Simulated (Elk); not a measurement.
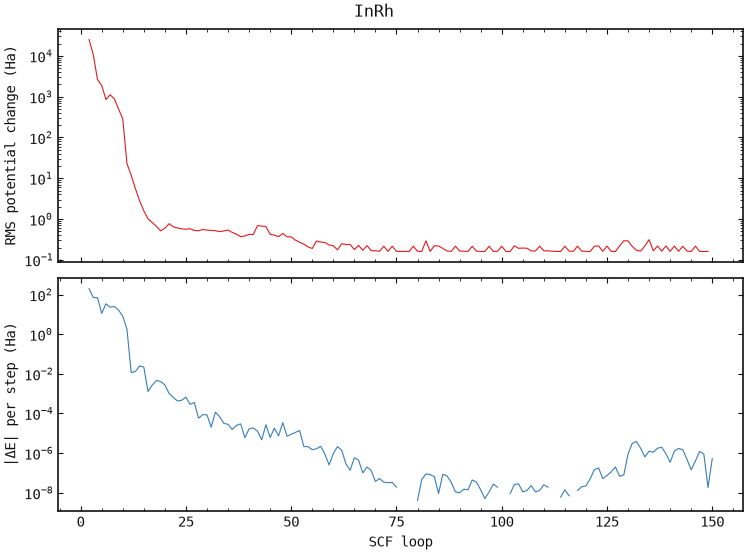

Figure. SCF loops of a calculation: RMS potential change, step-to-step change of the total energy. InRh (Pm-3m, 2 atoms in the cell); DFT, TB-mBJ exchange potential with LDA correlation, all-electron APW+lo, Dirac cores, scalar-relativistic bands (Elk 11.2.3, patched build); R·Gmax 8, smearing of 0.027 eV, 9×9×9 k-mesh. Energy differences below 3 × 10⁻⁹ Ha aren't drawn. The target for the potential change is 10⁻⁶ Ha, and the program also tests an averaged energy change.

It did not converge: it stopped after 150 loops. The potential change stalls around 0.2 from about step 37 on. The potential change starts near 3 × 10⁴ and ends near 0.2 Ha.

Time and hardware: the Elk run behind this (2 atoms in its input) lasted 11 min of wall time on one thread (processor not recorded).
